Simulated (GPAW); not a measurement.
# BeTe (F-43m) in GPAW: equation of state

Aim: energy against volume of BeTe in PBE, for its equilibrium volume and stiffness.

Program: GPAW 26.7.0. These are calculated values, not measurements. Logs are shortened: lines on timing, memory, paths and dates and some standing lists are left out, and cuts for length are marked. The log counts tension as positive stress, the text compression.

## 1. The structure

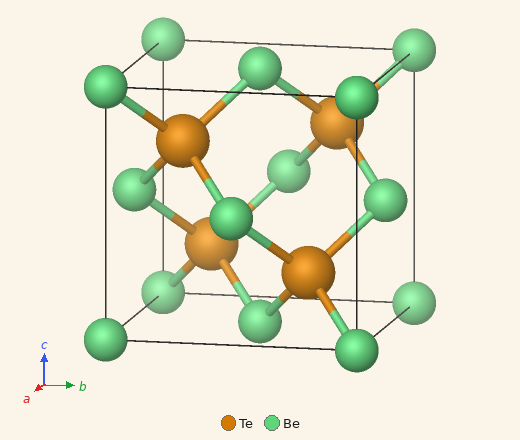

The structure, seen slightly off an axis (tellurium orange, beryllium green).

## 2. Equation of state, PBE

Input file run.py:

```python
from ase import Atoms
from ase.eos import EquationOfState
from ase.io import Trajectory
from ase.units import GPa
from gpaw import GPAW, PW

atoms = Atoms(['Te', 'Be'],
              cell=[[0.0, 2.77, 2.77],
                    [2.77, 0.0, 2.77],
                    [2.77, 2.77, 0.0]],
              scaled_positions=[[0.75, 0.75, 0.75],
                                [0.0, 0.0, 0.0]],
              pbc=True)

traj = Trajectory('eos.traj', 'w')
volumes, energies = [], []
for x in [0.94, 0.96, 0.98, 1.0, 1.02, 1.04, 1.06]:
    a = atoms.copy()
    a.set_cell(atoms.cell * x**(1 / 3), scale_atoms=True)
    calc = GPAW(mode=PW(800),
                xc='PBE',
                kpts={'size': (8, 8, 8), 'gamma': True},
                occupations={'name': 'fermi-dirac', 'width': 0.05},
                nbands=11,
                convergence={'density': 1e-05, 'energy': 1e-05},
                maxiter=150,
                txt=f'eos-{x:.2f}.txt')
    a.calc = calc
    energies.append(a.get_potential_energy(force_consistent=True))
    volumes.append(a.get_volume())
    p = -a.get_stress()[:3].mean() / GPa
    calc.write(f'eos-{x:.2f}.gpw')
    traj.write(a)
    print(f'{x:.2f} {volumes[-1]:10.4f} A^3 {energies[-1]:14.6f} eV {p:9.3f} GPa', flush=True)

v0, e0, B = EquationOfState(volumes, energies, eos='birchmurnaghan').fit()
print(f'V0 = {v0:.4f} A^3, E0 = {e0:.6f} eV, B0 = {B / GPa:.2f} GPa')
```

Potentials or basis: GPAW PAW data sets (gpaw-data 1.2.1), pw.

The run is started by

```console
OMP_NUM_THREADS=1 python run.py
```

Log:

```text
__  _  _
 | _ |_)|_||  |
 |__||  | ||/\| - 26.7.0

Input parameters:
  mode=PW(ecut=800.0),
  convergence={'density': 1e-05, 'energy': 1e-05},
  kpts=MonkhorstPack(size=(8, 8, 8), gamma=True),
  maxiter=150,
  nbands=11,
  occupations=Occupations(name='fermi-dirac', width=0.05),
  xc=XC(name='PBE')

Diagonalizing LCAO Hamiltonian
Converting LCAO to pw mode

                    Te

       Be

Atoms  # Å, Bohr magnetons
|   | symbol |        x |        y |        z |    initial magnetic moments |
|---|--------|----------|----------|----------|-----------------------------|
| 0 |     Te | 4.070180 | 4.070180 | 4.070180 | ( 0.0000,  0.0000,  0.0000) |
| 1 |     Be | 0.000000 | 0.000000 | 0.000000 | ( 0.0000,  0.0000,  0.0000) |

Unit cell  # Å
| periodic |        x |        y |        z |  lengths |    angles |
|----------|----------|----------|----------|----------|-----------|
|      yes | 0.000000 | 2.713454 | 2.713454 | 3.837403 | 60.000000 |
|      yes | 2.713454 | 0.000000 | 2.713454 | 3.837403 | 60.000000 |
|      yes | 2.713454 | 2.713454 | 0.000000 | 3.837403 | 60.000000 |

Number of symmetries: 24
Symmetry operations  # r_c * U_cc + t_c -> r_c
|    | kind |            matrix            |
|----|------|------------------------------|
|  0 |  E   |  1, 0, 0,  0, 1, 0,  0, 0, 1 |
|  1 |  σ   |  1, 0, 0,  0, 0, 1,  0, 1, 0 |
|  2 |  σ   |  1, 0,-1,  0, 1,-1,  0, 0,-1 |
|  3 |  C3  |  1, 0,-1,  0, 0,-1,  0, 1,-1 |
|  4 |  C3  |  1,-1, 0,  0,-1, 1,  0,-1, 0 |
|  5 |  σ   |  1,-1, 0,  0,-1, 0,  0,-1, 1 |
|  6 |  σ   |  0, 1, 0,  1, 0, 0,  0, 0, 1 |
|  7 |  C3  |  0, 1, 0,  0, 0, 1,  1, 0, 0 |
|  8 |  C2  |  0, 1,-1,  1, 0,-1,  0, 0,-1 |
|  9 |  S4  |  0, 1,-1,  0, 0,-1,  1, 0,-1 |
| 10 |  C3  |  0, 0, 1,  1, 0, 0,  0, 1, 0 |
| 11 |  σ   |  0, 0, 1,  0, 1, 0,  1, 0, 0 |
| 12 |  S4  |  0, 0,-1,  1, 0,-1,  0, 1,-1 |
| 13 |  C3  |  0, 0,-1,  0, 1,-1,  1, 0,-1 |
| 14 |  S4  |  0,-1, 1,  1,-1, 0,  0,-1, 0 |
| 15 |  C2  |  0,-1, 1,  0,-1, 0,  1,-1, 0 |
| 16 |  C3  |  0,-1, 0,  1,-1, 0,  0,-1, 1 |
| 17 |  S4  |  0,-1, 0,  0,-1, 1,  1,-1, 0 |
| 18 |  S4  | -1, 1, 0, -1, 0, 1, -1, 0, 0 |
| 19 |  C3  | -1, 1, 0, -1, 0, 0, -1, 0, 1 |
| 20 |  C3  | -1, 0, 1, -1, 1, 0, -1, 0, 0 |
| 21 |  S4  | -1, 0, 1, -1, 0, 0, -1, 1, 0 |
| 22 |  σ   | -1, 0, 0, -1, 1, 0, -1, 0, 1 |
| 23 |  C2  | -1, 0, 0, -1, 0, 1, -1, 1, 0 |

BZ-sampling:
  Number of BZ points: 512
  Number of IBZ points: 29

  Monkhorst-Pack size: [8, 8, 8]
  Monkhorst-Pack shift: [0.0625, 0.0625, 0.0625]

K-points  # in reciprocal-cell coordinates
|     |                                coordinates |     weight |
|-----|--------------------------------------------|------------|
|   0 | (  0.00000000,   0.00000000,   0.00000000) | 0.00195312 |
|   1 | (  0.12500000,   0.12500000,   0.00000000) | 0.01171875 |
|   2 | (  0.12500000,   0.12500000,   0.12500000) | 0.01562500 |
|   3 | (  0.25000000,   0.12500000,   0.12500000) | 0.02343750 |
|   4 | (  0.25000000,   0.25000000,   0.00000000) | 0.01171875 |
|   5 | (  0.25000000,   0.25000000,   0.12500000) | 0.04687500 |
|   6 | (  0.25000000,   0.25000000,   0.25000000) | 0.01562500 |
|   7 | (  0.37500000,   0.25000000,  -0.37500000) | 0.04687500 |
|   8 | (  0.37500000,   0.25000000,   0.12500000) | 0.04687500 |
|   9 | (  0.37500000,   0.25000000,   0.25000000) | 0.04687500 |
| ... |                                            |            |
|  28 | (  0.50000000,   0.50000000,   0.50000000) | 0.00781250 |

Plane wave coefficients: 2085
Cutoff: 800.0 eV

Spin-components: 1 (collinear spins)
Bands:           11
Projectors:      8
Spin-degeneracy: 2
Datatype:        complex128

Parallelization:
  kpt:    1
  domain: 1
  band:   1

Density:
  Valence electrons: 8.0
  Components: 1
  Grid points: [27 27 27]
  Charge: 0.0  # |e|

Potential:
  Grid points: [27 27 27]

species:
  Te:
    name:    Tellurium
    Z:       52.0
    valence: 6
    core:    46
    charge:  0.0  # [|e|]
    compensation charges:
      type: gauss
      rc: 0.36  # [Å]
      lmax: 2
    cutoffs:
      filter: 2.09  # [Å]
      core: 3.17  # [Å]
    projectors
    | kind |    occ | energy [eV] | rcut [Å] |
    |------|--------|-------------|----------|
    |   5s |  2.000 |     -15.089 |    1.180 |
    |   5p |  4.000 |      -5.955 |    1.196 |
    |    s |        |      12.123 |    1.180 |
    |    p |        |      21.256 |    1.196 |
    |    d |        |       0.000 |    1.238 |

    Using partial waves for Te as LCAO basis

  Be:
    name:    Beryllium
    Z:       4.0
    valence: 2
    core:    2
    charge:  0.0  # [|e|]
    compensation charges:
      type: gauss
      rc: 0.25  # [Å]
      lmax: 2
    cutoffs:
      filter: 1.42  # [Å]
      core: 1.77  # [Å]
    projectors
    | kind |    occ | energy [eV] | rcut [Å] |
    |------|--------|-------------|----------|
    |   2s |  2.000 |      -5.610 |    0.794 |
    |   2p |  0.000 |      -2.018 |    0.794 |
    |    s |        |      21.602 |    0.794 |

    Using partial waves for Be as LCAO basis

Reference energy: -185188.868407  # eV

eigensolver:
  PPCG
  Converge bands: occupied
  niter=2

density mixing:
  MSR1-Mixer
  Pratt-step length: 0.05
  Maximum mixing coefficient: 0.75
  Old densities: 10
  SVD Regularization: 0.005
  Good broyden scale: 1.0
  Trust region scale: 1.0
  Backstep threshold: 4.0
  History deletion threshold: 6.0
  Fourier metric: weight=20.0, sigma=0.015

occupation numbers:
  Fermi-Dirac:
    width: 0.0500  # eV

poisson solver:
  ecut: 6400.0  # eV

xc functional:
  name: PBE with 2 nearest neighbor stencil

convergence criteria:
[... 6 lines left out ...]
|iter     | |      energy | eigst |  dens |
|---------|-|-------------|-------|-------|
|iter:   1| |   -7.701137 | -0.12 |       |
|iter:   2| |   -7.670849 | -2.19 | -0.87 |
|iter:   3| |   -7.498112 | -2.12 | -0.91 |
|iter:   4| |   -7.497813 | -3.10 | -1.53 |
|iter:   5| |   -7.498520 | -4.23 | -2.05 |
|iter:   6| |   -7.498568 | -5.49 | -2.66 |
|iter:   7| |   -7.498568c| -7.10 | -3.78 |
|iter:   8| |   -7.498568c| -7.99c| -4.17 |
|iter:   9| |   -7.498568c| -8.67c| -5.28c|

Converged in 9 steps
Energy contributions relative to reference atoms: (reference = -185188.868407)

Energy contributions:
  Kinetic:          24.071965
  Coulomb:         -21.026830
  Zero:              0.121283
  External:          0.000000
  Xc:              -10.664987
  Entropy:          -0.000000
  Spinorbit:         0.000000
  ----------------------------
  Free energy:      -7.498568
  Extrapolated:     -7.498568

dipole moment: (-0.212328, -0.212328, -0.212328)  # |e|*Ang

Fermi level: 7.153
Eigenvalues  # (at kpt = [0.000, 0.000, 0.000])
| band index |      eig [eV] | occ [0-2] |
|------------|---------------|-----------|
|          0 |        -6.766 |     2.000 |
|          1 |         6.309 |     2.000 |
|          2 |         6.309 |     2.000 |
|          3 |         6.309 |     2.000 |
|          4 |         9.827 |     0.000 |
|          5 |         9.827 |     0.000 |
|          6 |         9.827 |     0.000 |
|          7 |        10.992 |     0.000 |
|          8 |        14.800 |     0.000 |
|          9 |        17.090 |     0.000 |
|         10 |        17.704 |     0.000 |

Gap: 1.686 eV
Transition (v -> c):
  (s=0, k=0, n=3, [0.00, 0.00, 0.00]) -> (s=0, k=24, n=4, [0.50, 0.50, 0.00])
Direct/indirect transitions are different
Direct gap: 3.518 eV
Transition at: (s=0, k=0, n=3, [0.00, 0.00, 0.00])

Stress tensor  # eV/Ang^3
|         x |         y |         z |
|-----------|-----------|-----------|
| -0.059607 |  0.000000 |  0.000000 |
|  0.000000 | -0.059607 |  0.000000 |
|  0.000000 |  0.000000 | -0.059607 |

# Writing to eos-0.94.gpw (mode='')
```

Run time: 83 s. Hardware: 1 thread of Arm Neoverse V2, shared host; peak memory 0.21 GiB.

Results:

* Equilibrium volume: 22.75 Å³/atom (rough: see the caveat)
* Bulk modulus: 57 GPa (rough)

Energy against volume, from the lowest point:
```tsv
volume (Å³/atom)	energy (meV/atom)
19.979	73.80
20.404	50.98
20.829	32.91
21.254	19.15
21.679	9.30
22.104	3.03
22.529	0.00
```

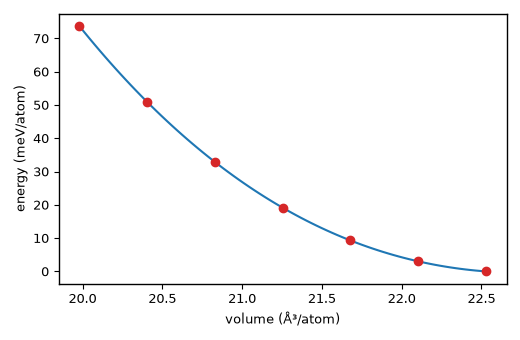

E(V) and its fit.

Caveat: the minimum lies outside the volumes run. Spin-orbit coupling is left out, which matters for the levels of Te.
